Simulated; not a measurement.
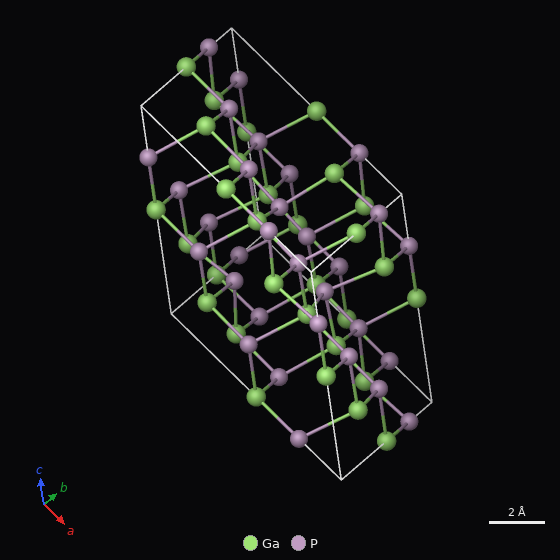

The figure gives a ball-and-stick picture of the atoms, viewed slightly off an axis. Lines trace the edges of the supercell. The host is GaP, in a cell of 32 sites, and the cell is neutral.

Question: Where does the cell differ from the host, and how?

Answer: A gallium vacancy. Around the empty site lie four P at about 2.1 Å.

Computational set-up: DFT PBE, scalar-relativistic, plane waves, PAW, a 420 eV plane-wave basis, 2×2×2 k-mesh, Gaussian smearing of 0.01 eV, collinear spins.

Question: Does the defective cell carry a moment?

Answer: Yes, a net moment of 0.7 μB per cell in this solution.

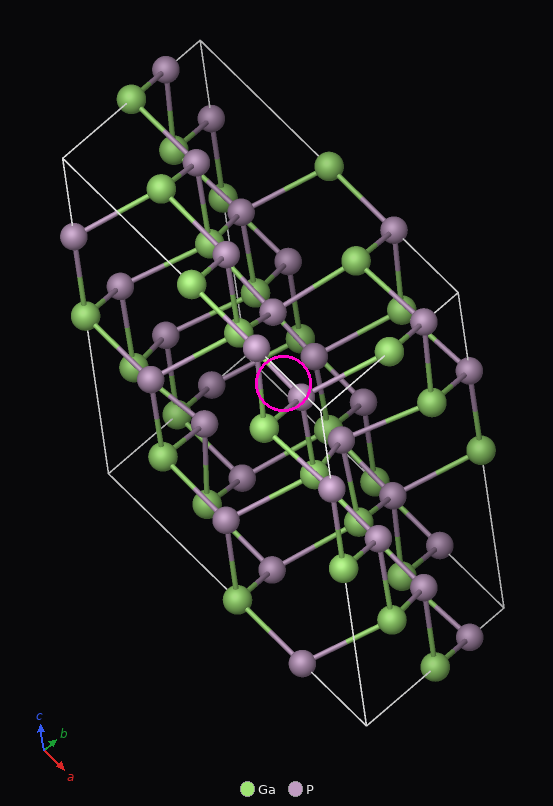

The same cell with a ring at the defect's site.

The atoms were relaxed in the host's cell with DFT PBE, scalar-relativistic, plane waves, PAW.

The PBE relaxation behind this (31 atoms in its input) took 70 s (wall time) on 4 threads of Intel Xeon Platinum 8488C (Sapphire Rapids), with a peak memory of 2.4 GiB. The machine was shared with other jobs. The program was a development build.
